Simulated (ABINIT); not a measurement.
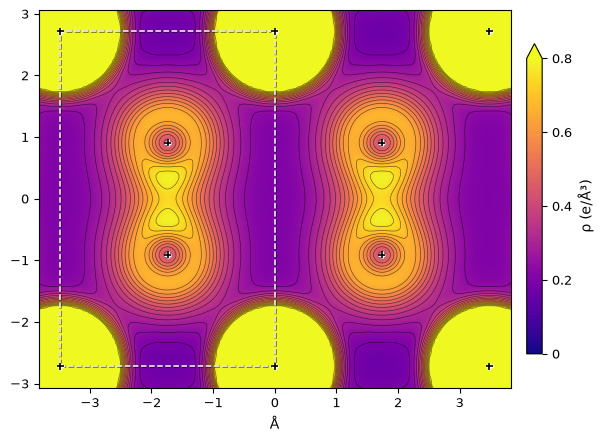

The valence pseudo-density on a plane through atoms (crosses mark nuclei in the plane).

Level of theory: Kohn-Sham DFT of a periodic cell, PBEsol, JTH PAW PBE v2.0 (ABINIT).

Candidates:
A. HfB2, a = 3.14 Å, b = 3.14 Å, c = 3.48 Å, α = 90.00°, β = 90.00°, γ = 120.00°. Space group P6/mmm; computed pressure about −4 GPa in this cell.
B. TePt, a = 3.96 Å, b = 3.96 Å, c = 19.98 Å, α = 90.00°, β = 90.00°, γ = 120.00°. Space group R-3m; not relaxed (largest force 0.4 eV/Å).

Which candidate gave the map?

Candidate A: HfB2 on the (110) plane of the conventional cell, which holds Hf and B. B–B (1.81 Å): ρ is about 0.74 e/Å³ halfway. Hf–B (2.51 Å): ρ at the midpoint is about 0.32 e/Å³.

Run times: of two timed runs behind this (PBEsol band structure), the shorter needed 28 s of wall time and the longer 3.8 min, on one thread of AMD EPYC 9R45 (Zen 5) or Intel Xeon 6975P-C (Granite Rapids). Shared hosts.
